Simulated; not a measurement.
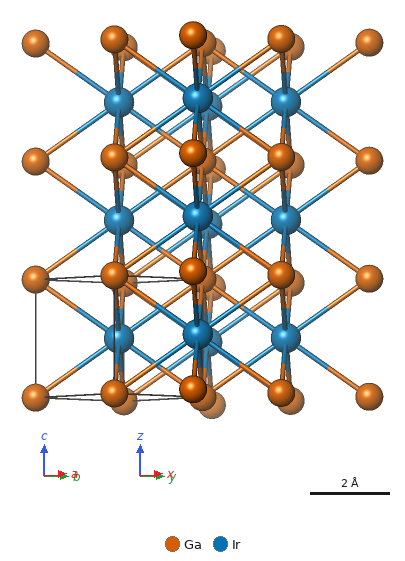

Crystalline GaIr (Pm-3m): Ga1 (one in each cell of 2 atoms) is moved over the plane of the Cartesian directions [1 1 0] and z, all else fixed. The picture shows the reference cell. Style: ball-and-stick. Shown: the cell of the calculation, repeated 2 × 2 × 3 with one cell outlined, nearly along the normal of the scanned plane.

Theory: DFT PBEsol, scalar-relativistic, plane waves, PAW. Set-up: plane-wave cutoff 420 eV; k-point mesh 16 × 16 × 16; occupations gaussian; smearing width 0.15 eV; no spin polarisation. Energies (free energies at the smearing named) are counted from the cell as listed in its source, which wasn't relaxed.

Input file:
```yaml
crystal:
  lattice:
    - [3.004, 0.0, 0.0]
    - [0.0, 3.004, 0.0]
    - [0.0, 0.0, 3.004]
  atoms:
    - { symbol: Ga, position: [0.0, 0.0, 0.0] }
    - { symbol: Ir, position: [0.5, 0.5, 0.5] }
basis:
  ecutwfc: 420
kpoints:
  mp_grid: { grid: [16, 16, 16] }
hamiltonian:
  xc: pbesol
scf:
  occupations: { method: gaussian, width: 0.15 }
output:
  forces: true
  stress: true
  eigenvalues: true
```

Launched with:
```bash
dft run input.yaml --threads 1 --pin off --max-ram 2560MiB --backend cpu --events-out ev --progress --plain --runs-dir out
```

Question: Predict the energy profile on a grid with rows −0.30, −0.15, 0.00, 0.15, 0.30 and columns −0.30, −0.15, 0.00, 0.15, 0.30 (displacement along [1 1 0] (Å); displacement along z (Å)).

Answer: Rows: displacement along [1 1 0] (Å); columns: displacement along z (Å); values in meV/cell.

```csv
,−0.30,−0.15,0.00,0.15,0.30
−0.30,814,456,338,456,814
−0.15,418,161,76,161,418
0.00,300,74,0,74,300
0.15,418,161,76,161,418
0.30,814,456,338,456,814
```

In pairs of (displacement along [1 1 0] (Å); displacement along z (Å)): the lowest computed point lies at (0.00, 0.00) (0 meV/cell), the highest at (−0.30, −0.30), (0.30, 0.30), (0.30, −0.30), (−0.30, 0.30) (814 meV/cell).  Over the ranges scanned the energy rises by about as much along both axes.

Cost: 9 of the runs behind this (PBEsol single point; inputs of 2 atoms) needed 3.8 to 60 s of wall time each (median 25 s), on one thread of Arm Neoverse V2. The hosts were shared with other jobs. The program was a development build.
